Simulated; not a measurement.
Phonon calculation of ScAl

- system: ScAl (Pm-3m, 2 atoms in the cell)
- method: DFT PBEsol, scalar-relativistic, plane waves, PAW, no spin polarisation

The structure derives from a Materials Project entry. It belongs to a series of runs on one base structure; here: zone-centre phonons at 15 GPa.

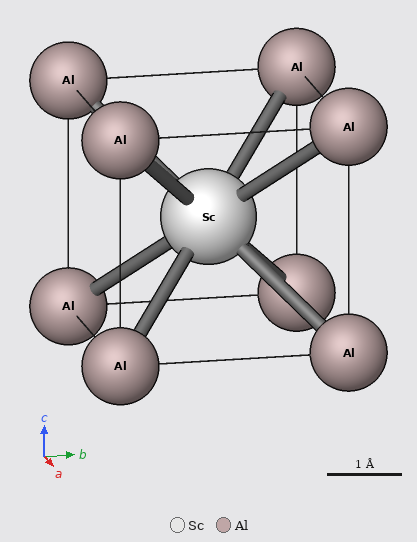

Fig. 1: The structure (ball-and-stick view of the cell of the calculation, seen slightly off an axis).

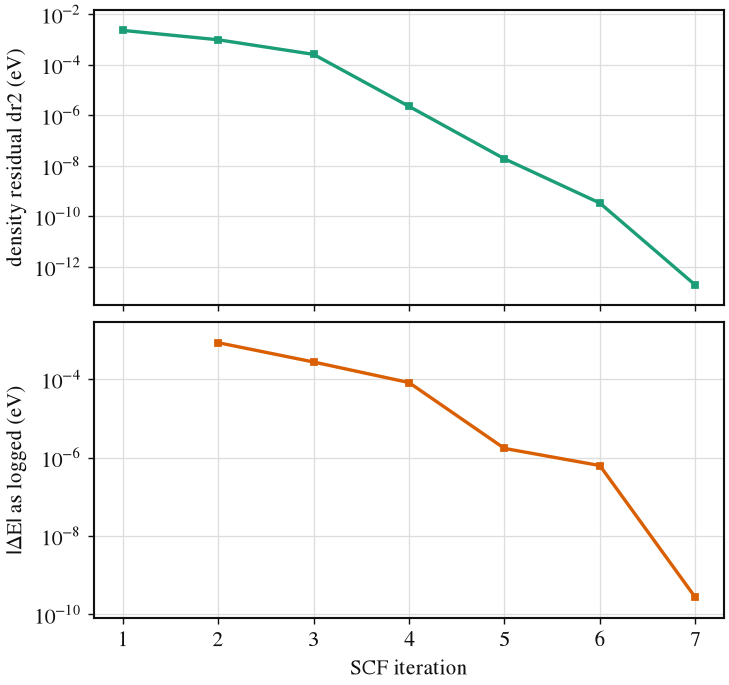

Fig. 2: Convergence of the self-consistent field: density residual dr2 and size of the energy change against the SCF iteration. The residual falls at every step.

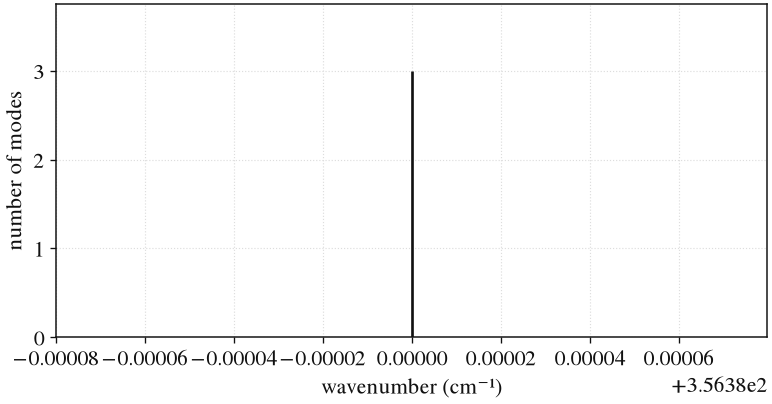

Fig. 3: Optical phonons at the zone centre (no LO–TO term); neighbouring modes closer than 3 cm⁻¹ are counted in one stick. 3 modes from 356 to 356 cm⁻¹, none imaginary.

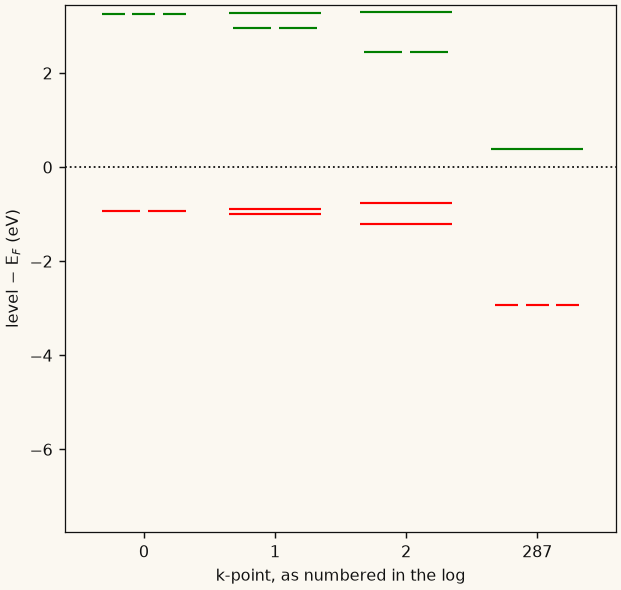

Fig. 4: Kohn–Sham levels near the Fermi level (dotted) at the few k-points that the log prints; levels within 0.02 eV of each other stand side by side. The system is metallic on the full mesh.

The input that produced these results follows, with the program's output.

### The input
```yaml
crystal:
  lattice:
    - [3.1939958152, 0.0, 0.0]
    - [0.0, 3.1939958152, 0.0]
    - [0.0, 0.0, 3.1939958152]
  atoms:
    - { symbol: Sc, position: [0.5, 0.5, 0.5] }
    - { symbol: Al, position: [0.0, 0.0, 0.0] }
basis:
  ecutwfc: 420
kpoints:
  mp_grid: { grid: [14, 14, 14] }
hamiltonian:
  xc: pbesol
scf:
  occupations: { method: fermi_dirac, width: 0.15 }
output:
  eigenvalues: true
phonons:
  method: dfpt
  eigenvectors: true
```

Command:
```bash
dft run input.yaml --threads 1 --pin off --max-ram 3072MiB --backend cpu --events-out ev --progress --plain --runs-dir out
```

### What the program printed
```
Engine: dft, aarch64-unknown-linux-gnu
Pseudopotentials: kind: paw
Pseudopotential: Sc, paw, valence charge 11, recommended cutoff 420 eV (normal), Sc.paw
Pseudopotential: Al, paw, valence charge 3, recommended cutoff 420 eV (normal), Al.paw
Functional definition: PBEsol
  exchange = pbesol_x
  correlation = pbesol_c
Crystal: 2 atoms, lattice volume = 32.584 Å³
Basis set: ecut = 420 eV, 619 PW (Γ), exchange–correlation on 48×48×48 points (8 copies of the dense FFT grid, shifted against one another)
Bands: 11, of which v1, the nominal top of the filled ones, is band 7 counted from 1 (6 counted from 0)
Symmetry: 48 space group operations
k-points: 288 of 2744 (irreducible under 8 space group operations, time reversal used)
Non-local potential: Sc, projectors of the file, l = 0: 3, l = 1: 2, l = 2: 3, l = 3: 1
Non-local potential: Al, projectors of the file, l = 0: 2, l = 1: 2, l = 2: 1
PAW form: soft (Blöchl's): semilocal exchange-correlation on the pseudo side does not see the compensation charge
PAW frozen core: Sc, regenerated for the run's functional, and the local potential with it (the file was generated under x = pbe(κ = 0.804, μ = 0.2195149727645171), c = pbe(β = 0.06672455060314922))
PAW frozen core: Al, regenerated for the run's functional, and the local potential with it (the file was generated under x = pbe(κ = 0.804, μ = 0.2195149727645171), c = pbe(β = 0.06672455060314922))
PAW one-centre angular grid: Sc, 590 points (default); XC on 64 Gauss nodes
PAW one-centre angular grid: Al, 110 points (default); XC on 64 Gauss nodes
Initial density: superposition of atomic densities (neutral atoms: chi_scale 0, normalization atom), corrected by the library's trained network
Initial wavefunctions: pseudopotential atomic-orbital guess
Functional: x = pbesol(κ = 0.804, μ = 0.12345679012345678), c = pbesol(β = 0.046)
SCF iter   1: F=—  HF=-2636.679421 eV  |F-HF|=—  |Δ(HF+E_count)|=         —  Δρ=2.68e-3  dr2=2.28e-3  ethr=1.77e-3  ⟨swp⟩=5.0  Hψ=16781  notcnv=0
preconditioner: auto → none  [metal: Δε(μ)=0.026 eV  Ē_g=5.550 eV  σ=0.150 eV  W_gap=0.04  n_scr=6 (ndim 8)  ℏωp=15.9 eV  f_vac=0.000  D(μ)=0.75/eV (n_scr^D=6)  sad-step TF]
SCF iter   2: F=—  HF=-2636.678568 eV  |F-HF|=—  |Δ(HF+E_count)|=   8.53e-4  Δρ=1.57e-3  dr2=9.69e-4  ethr=1.63e-5  ⟨swp⟩=1.5  Hψ=5871  notcnv=0
SCF iter   3: F=—  HF=-2636.678294 eV  |F-HF|=—  |Δ(HF+E_count)|=   2.74e-4  Δρ=7.55e-4  dr2=2.56e-4  ethr=6.92e-6  ⟨swp⟩=2.0  Hψ=4079  notcnv=0
SCF iter   4: F=—  HF=-2636.678212 eV  |F-HF|=—  |Δ(HF+E_count)|=   8.19e-5  Δρ=9.18e-5  dr2=2.24e-6  ethr=1.83e-6  ⟨swp⟩=2.9  Hψ=5868  notcnv=0
SCF iter   5: F=—  HF=-2636.678211 eV  |F-HF|=—  |Δ(HF+E_count)|=   1.71e-6  Δρ=1.12e-5  dr2=1.88e-8  ethr=1.60e-8  ⟨swp⟩=2.1  Hψ=4067  notcnv=0
SCF iter   6: F=—  HF=-2636.678211 eV  |F-HF|=—  |Δ(HF+E_count)|=   6.24e-7  Δρ=1.95e-6  dr2=3.32e-10  ethr=1.34e-10  ⟨swp⟩=2.1  Hψ=4853  notcnv=0
SCF iter   7: F=-2636.678211 eV  HF=-2636.678211 eV  |F-HF|=0.00e0  |Δ(HF+E_count)|=  2.70e-10  Δρ=3.46e-8  dr2=1.88e-13  ethr=1.00e-12  ⟨swp⟩=3.0  Hψ=13303  notcnv=0
SCF 1 converged in 7 iterations: F = -2636.678211 eV  dr2 = 1.88e-13
  greatest PAW one-centre occupation: 0.998 electrons in one spin orbital (limit 2), on the Sc atom at site 0 (counted from 0), in its partial waves of l = 0
DFPT response loops at Γ: preconditioner auto → Kerker (q_TF=auto, 2.370 Å⁻¹) (partly filled bands, converged f_vac=0.000); β = 1.00, the filter's whole step (`scf.mixing.beta` (0.50) is not read by the response loops under this deck's `scf.mixing.preconditioner`; to damp them name `kerker` or `kerker_dos`, under which they read `scf.mixing.beta`, and type it under 1.00, their step now; both keys bind the ground state too); Broyden in place of MSR1
SCF converged after 7 iterations
Free energy (F): -2636.678211 eV
Harris-Foulkes:  -2636.678211 eV  (|F-HF|=0.00e0)
Internal energy: -2636.618916 eV  (E = F + TS)
E sigma→0 (E₀):  -2636.648564 eV
Entropy (-TS):   -0.059295 eV (-29.647 meV/atom)
Fermi energy:    11.444250 eV
--- Per-component energies (eV) ---
  E_band       = -121.716699
  E_kinetic    = 290.590434
  E_local      = -852.728966  (includes V_loc(G=0)·N_el)
  E_nonlocal   = 96.282635
  E_hartree    = 313.260804
  E_xc         = -145.449150
  E_vxc        = -161.269930  (∫ρ·V_xc dr)
  E_paw        = -1387.965293  (= ΣΔE_a)
  E_vpaw       = -121.112489  (= ΣTr[D̂ρ^β])
  E_aug_tail   = 0.000009  (compensation charges beyond the density's cutoff)
  E_ewald      = -950.757554
  E_core_change = 0.148164  (= ΣΔE_core)
  E_smearing   = -0.059295  (= −TS)
  E_closure    = 0.000000  (closes the sum)
  Σ components = -2636.678211   (vs F -2636.678211, Δ=0.00e0)
--- Band table (eV; the first three rows and the last of 288) ---
  k-point 0: bands = ["-37.2752", "-15.9445", "-15.9445", "-15.9445", "2.4307", "10.5090", "10.5090", "14.6987", "14.6987", "14.6987", "15.9729"]
  k-point 1: bands = ["-37.2737", "-15.9612", "-15.9430", "-15.9430", "2.5155", "10.4529", "10.5538", "14.4034", "14.4034", "14.7130", "15.7488"]
  k-point 2: bands = ["-37.2694", "-16.0079", "-15.9388", "-15.9388", "2.7666", "10.2332", "10.6845", "13.8845", "13.8845", "14.7533", "15.3399"]
  k-point 287: bands = ["-37.1858", "-16.1735", "-16.1735", "-16.1735", "8.5077", "8.5077", "8.5077", "11.8368", "14.9502", "14.9502", "14.9502"]
--- Phonons (Γ-DFPT): 2 representative perturbations + reference, on 288 of 2744 k-points (Σ response iterations 6) ---
  k mesh reduced under 8 symmetry operations, with k and −k counted as one. Each operation leaves every solved perturbation unchanged. A smaller set is not used because it would not reduce the number of displacements times k-points to solve
  ASR residual: 1.006e-3 → 0.000e0 eV/Å²; symmetrization residual: 1.800e-6 eV/Å²
  ASR residual per site (eV/Å²): 1.01e-3 1.16e-5
  Γ frequencies (cm⁻¹): 0.00 0.00 0.00 356.38 356.38 356.38
  non-analytic LO–TO correction: not included (Born effective charges unavailable; polar crystals: no LO–TO splitting at Γ)
```

### Results in brief

| quantity | value |
| --- | --- |
| outcome | converged |
| space group (tolerance 0.01 Å) | Pm-3m (221) |
| electrons treated | 14 |
| free energy | −2636.6782 eV |
| Fermi energy | 11.444 eV |
| gap on the k-point mesh | none (metallic) |
| hardware | 1 thread of Arm Neoverse V1, 112 GiB of memory available, shared host |
| wall time | 30 s |
| peak memory | 0.62 GiB |

### Notes

Results are sensitive to the k-point mesh.
